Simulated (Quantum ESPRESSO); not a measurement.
## LiBr: 7 runs along one coordinate

System: LiBr (Fm-3m, 2 atoms in the cell).
Method: Kohn-Sham DFT of a periodic cell, PBE, SSSP 1.3 efficiency PBE, no spin polarisation (Quantum ESPRESSO 7.5).

The 7 runs differ only in the geometry, by an even scaling of the cell at fixed fractional positions. The structure derives from an entry of the Crystallography Open Database.

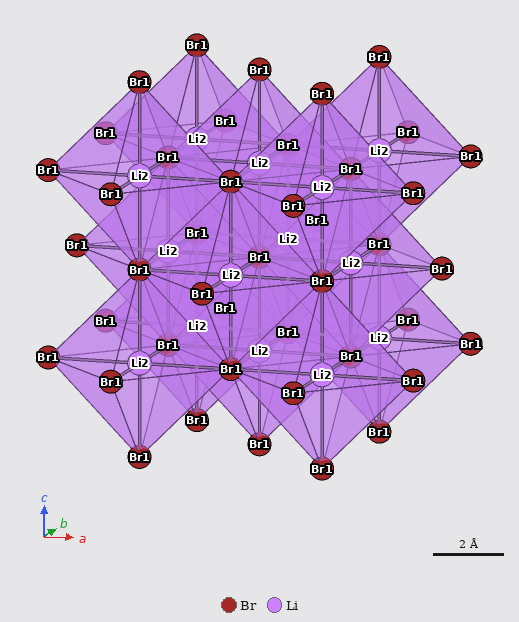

Figure 1. The structure of run 4 (polyhedral view of the cell 4 times as large as that of the calculation, set on its symmetry axes, seen slightly off an axis; polyhedra are completed across the faces of the cell; atoms are numbered from 1 in the order of the input).

### Input of run 4
```
&CONTROL
  calculation = 'scf'
  prefix = 'pwscf'
  outdir = './tmp'
  pseudo_dir = './pseudo'
  tprnfor = .true.
  tstress = .true.
  disk_io = 'low'
/
&SYSTEM
  ibrav = 0
  nat = 2
  ntyp = 2
  ecutwfc = 55
  ecutrho = 440
  nbnd = 10
  occupations = 'smearing'
  smearing = 'fd'
  degauss = 0.00367493
/
&ELECTRONS
  conv_thr = 4d-10
  electron_maxstep = 120
  mixing_beta = 0.5
/
ATOMIC_SPECIES
Br    79.9040 br_pbe_v1.4.uspp.F.UPF
Li     6.9400 li_pbe_v1.4.uspp.F.UPF
CELL_PARAMETERS angstrom
   0.0000000000    2.7506500000    2.7506500000
   2.7506500000    0.0000000000    2.7506500000
   2.7506500000    2.7506500000    0.0000000000
ATOMIC_POSITIONS crystal
Br     0.5000000000    0.5000000000    0.5000000000
Li     0.0000000000    0.0000000000    0.0000000000
K_POINTS automatic
8 8 8 0 0 0
```

### File pp_density.in of run 4
```
&INPUTPP
  prefix = 'pwscf'
  outdir = './tmp'
  filplot = 'density.dat'
  plot_num = 0
/
&PLOT
  nfile = 1
  filepp(1) = 'density.dat'
  iflag = 3
  output_format = 6
  fileout = 'density.cube'
/
```

### File pp_potential.in of run 4
```
&INPUTPP
  prefix = 'pwscf'
  outdir = './tmp'
  filplot = 'potential.dat'
  plot_num = 11
/
&PLOT
  nfile = 1
  filepp(1) = 'potential.dat'
  iflag = 3
  output_format = 6
  fileout = 'potential.cube'
/
```

Command:
```bash
OMP_NUM_THREADS=1 pw.x -in pw.in > pw.out
OMP_NUM_THREADS=1 pp.x -in pp_density.in > pp_density.out
OMP_NUM_THREADS=1 pp.x -in pp_potential.in > pp_potential.out
```

Lattice vectors (Å) and fractional positions of run 4:
```
   0.000000    2.750650    2.750650
   2.750650    0.000000    2.750650
   2.750650    2.750650    0.000000
Br  0.500000  0.500000  0.500000
Li  0.000000  0.000000  0.000000
```

Run 2 has the same physical settings and fractional positions; its lattice vectors (Å) are:
```
   0.000000    2.713474    2.713474
   2.713474    0.000000    2.713474
   2.713474    2.713474    0.000000
```

### Results, with one run withheld

```csv
run,volume per atom (Å³),"free energy per atom, from the lowest run given (meV)",pressure (GPa),gap on the mesh (eV)
1,19.563,7.93,2.00,5.22
2,19.979,?,?,?
3,20.395,1.06,0.69,5.03
4,20.812,0.00,0.14,4.94
5,21.228,0.31,−0.36,4.85
6,21.644,1.85,−0.81,4.77
7,22.060,4.49,−1.22,4.70
```

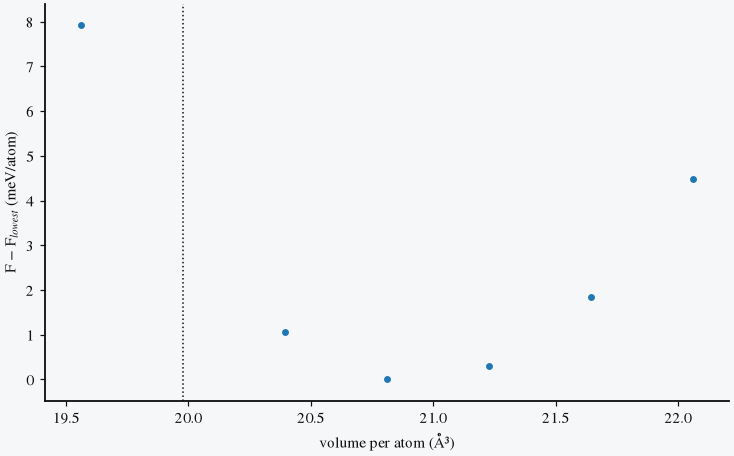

Figure 2. Free energy per atom of the runs given; the dotted line marks run 2.

What should run 2 give?

A cubic polynomial in V^(−2/3) (the Birch–Murnaghan form), fitted to the 6 runs given, misses them by under 0.01 meV per atom. With x = V^(−2/3) − 0.13170 Å⁻², it reads F = −0.045167 − 6.3466 x + 2.1785e+05 x² + 3.6493e+05 x³ (meV per atom). At run 2 it gives 3.64 meV per atom, and the run itself gives 3.64. The slope of the fit gives a pressure −dF/dV of 1.31 GPa there, and the run prints 1.31 GPa. The fit has its minimum at 20.919 Å³ per atom, where V d²F/dV² gives 25.7 GPa: the bulk modulus at this level, since symmetry fixes the shape and the positions. The gap on the mesh goes, without turning, from 5.22 eV in run 1 to 4.70 eV in run 7; run 2 has 5.12 eV. These are gaps of this functional on this mesh, which can miss the band edges; they aren't the measured gap.

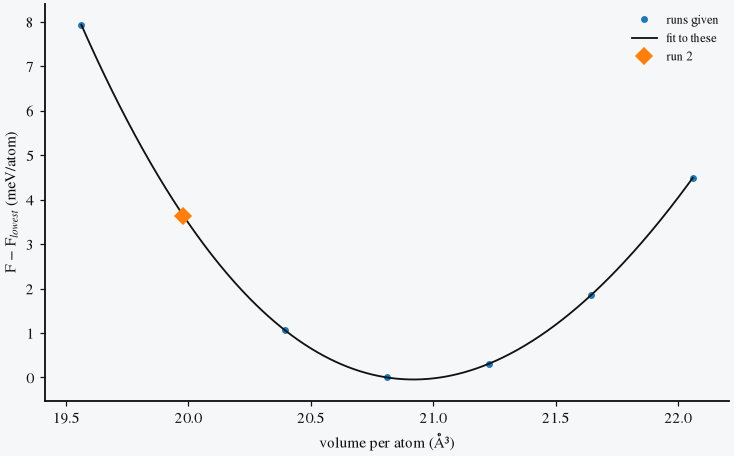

Figure 3. The fit and the withheld run.

### Some lines of the output (run 2)
```
[...]
     number of k points=    29  Fermi-Dirac smearing, width (Ry)=  0.0037
     total energy              =     -61.54691457 Ry
     total energy              =     -61.54542954 Ry
     total energy              =     -61.54584199 Ry
     total energy              =     -61.54588660 Ry
     total energy              =     -61.54588762 Ry
     total energy              =     -61.54588771 Ry
     total energy              =     -61.54588773 Ry
     total energy              =     -61.54588774 Ry
     the Fermi energy is     5.9625 ev
!    total energy              =     -61.54588774 Ry
     The total energy is F=E-TS. E is the sum of the following terms:
     Computing stress (Cartesian axis) and pressure
          total   stress  (Ry/bohr**3)                   (kbar)     P=       13.13
```

Run times: 7 timed runs behind this (PBE single point; inputs of 2 atoms) took 21 to 36 s of wall time each (median 24 s), on one thread of AMD EPYC 7R43 (Zen 3). The hosts were shared, so the times are rough.
